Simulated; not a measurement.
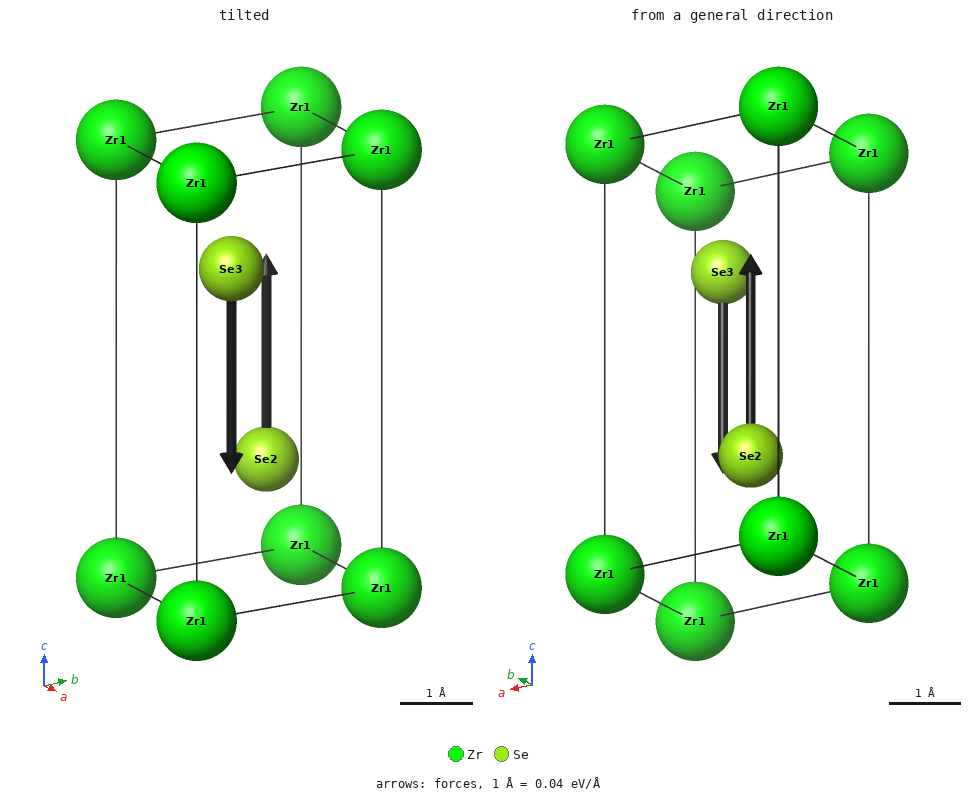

Shown here is a spheres-only view of the crystal, taken slightly off an axis and from a general direction. The simulation cell is outlined; an atom on or near a face, edge or corner is repeated at each equivalent position. The arrows are the computed forces on the atoms.

System: ZrSe₂. The numbers come from DFT, PBE, plane waves, PAW, using a plane-wave cutoff of 420 eV, a 6×6×4 sampling of the Brillouin zone, no spin polarisation.

Q: Are the atoms in equilibrium?

A: No. The atoms still feel forces of up to about 0.099 eV/Å, above a usual threshold of 0.01 to 0.03 eV/Å.

Q: Which atom carries the strongest force?

A: Se2 and Se3, about 0.099 eV/Å.

It goes back to a structure as deposited in the Crystallography Open Database. Earlier steps of the study may have refined or changed the cell and positions. The program was used for an electronic-structure calculation on it.

The PBE single point behind this (3 atoms in its input) took 0.92 s of wall time on 4 threads (processor not recorded). Command: `dft run input.yaml --threads 4 --pin off --max-ram 3686MiB --backend cpu --events-out ev --progress --plain --runs-dir out`. The program was a development build.
